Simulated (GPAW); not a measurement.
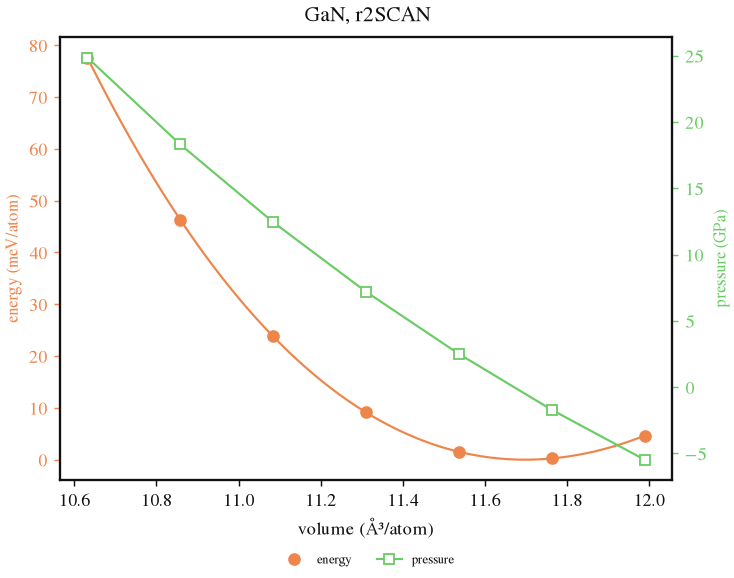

The figure shows the energy and pressure against volume for GaN, space group P6_3mc (No. 186).

Cell as given: a = 3.180 Å, b = 3.180 Å, c = 5.166 Å, α = 90.00°, β = 90.00°, γ = 120.00°; 4 atoms.

Computed with GPAW 26.7.0: PAW DFT in plane waves, on a grid or in atomic orbitals, no spin polarisation; energies at scaled volumes of the given cell, shape and fractions fixed, counted from the fit's minimum, third-order Birch-Murnaghan fit. Level: r2SCAN.

| setting | value |
| --- | --- |
| k mesh | 8×8×4 |
| occupations | Fermi–Dirac |
| smearing width | 0.05 eV |
| potentials | GPAW PAW data sets (gpaw data 1.2.1) |
| wave cutoff | 800 eV |
| program settings | basis pw |

The numbers behind the figure:

```
volume (Å³/atom)  energy (meV/atom)  pressure (GPa)
           10.63              77.60           24.86
           10.86              46.30           18.31
           11.08              23.79           12.45
           11.31               9.12            7.20
           11.54               1.52            2.51
           11.76               0.25           -1.71
           11.99               4.63           -5.47
```

Caveats: the atomic fractions, and in a volume scan the shape, are frozen while scaling, which makes layered, chain and framework solids too stiff.

Cost: the r2SCAN equation of state behind this (4 atoms in its input) took 3.8 min (wall time) on 4 MPI ranks of AMD EPYC 7R43 (Zen 3). The host was shared, so the time is rough.
